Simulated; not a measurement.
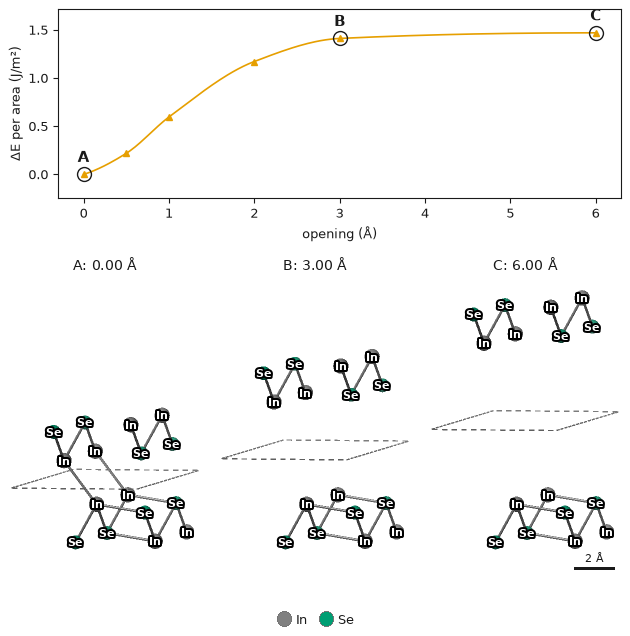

A scan of solid InSe (C2/m): the crystal is pulled apart rigidly along the normal of the (2 0 −1) plane of the conventional cell, at a cut between a plane of In/Se below and one of In/Se above, 2.14 Å apart. One cut stands in each cell, which starts 12.5 Å high; nothing is relaxed, and the dashed outline marks the cut. The lettered frames are marked on the plot. Style: ball-and-stick. Shown: the layers on both sides of the cut, from the side, nearly along the cut plane.

Theory: DFT PBEsol, scalar-relativistic, plane waves, PAW. Set-up: plane-wave cutoff 420 eV; k-point mesh 5 × 7 × 3; occupations gaussian; smearing width 0.05 eV; no spin polarisation. Energies (free energies at the smearing named) are counted from the relaxed crystal.

### Read off the main features of the energy profile.

At the widest opening, 6.00 Å, the energy has risen by 1.470 J/m², where the curve has levelled off: this is the ideal work of separation, the sum of the two unrelaxed surface energies of a slab 12.5 Å thick. The steepest rise lies between 0.50 Å and 1.00 Å, with a mean traction of about 7.5 GPa. The band gap on the mesh, 0.74 eV in the reference, closes at 3.00 Å, 6.00 Å.

The computed points:

```csv
opening (Å),ΔE per area (J/m²)
0.00,0.000
0.50,0.219
1.00,0.596
2.00,1.172
3.00,1.412
6.00,1.470
```

Time and hardware: 6 of the runs behind this (PBEsol single point; inputs of 12 atoms) took 60 s to 2.8 min of wall time each (median 71 s), on 2 threads of Arm Neoverse V1. Launch command: `dft run input.yaml --threads 2 --pin off --max-ram 5120MiB --backend cpu --events-out ev --progress --plain --runs-dir out`. The hosts were shared, and the program was a development build.
